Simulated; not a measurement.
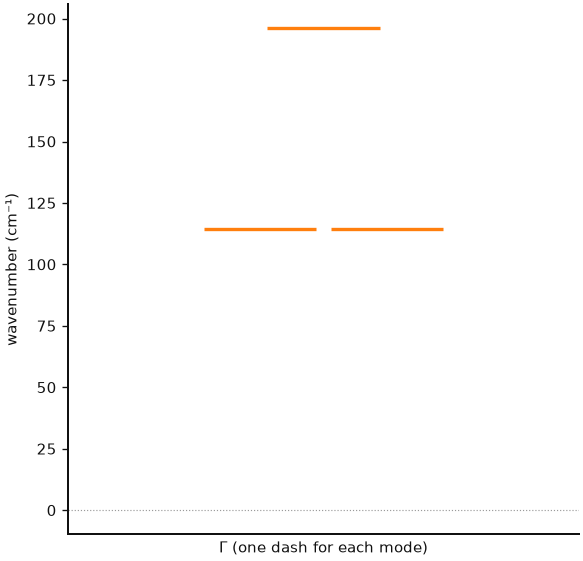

The plot gives the computed zone-centre optical phonon frequencies (the three acoustic modes are left out).

How it was computed, with an electronic-structure code: harmonic phonon frequencies at the zone centre with atoms at rest in the given cell, without the long-range term of polar modes, the three translations left out, imaginary frequencies are negative; plane waves with PAW datasets, Γ-centred k mesh. Level: PBE, no spin polarisation.

**For which of these solids was it computed?**
A. GeS₂, P4_2/nmc (No. 137), 27.3 Å³/atom
B. ZrO₂, Fm-3m (No. 225), 10.9 Å³/atom
C. Ti, P6_3/mmc (No. 194), 17.5 Å³/atom

C, Ti: modes from 114.5 to 196.0 cm⁻¹. The others give: GeS₂, modes from 7.8 to 444.9 cm⁻¹; ZrO₂, modes from 242.7 to 565.6 cm⁻¹.

For GeS₂, limits of the calculation: response not fully shown to be converged on the k mesh; weakly bound, no dispersion correction.

For Ti, limits of the calculation: metal sensitive to the k mesh.

Time and hardware: 3 timed runs behind this (PBE phonon) needed 14 s to 4.8 min of wall time each, on 1 to 2 threads of various Intel Xeon processors. The hosts were shared, so the times are rough. The program was a development build.
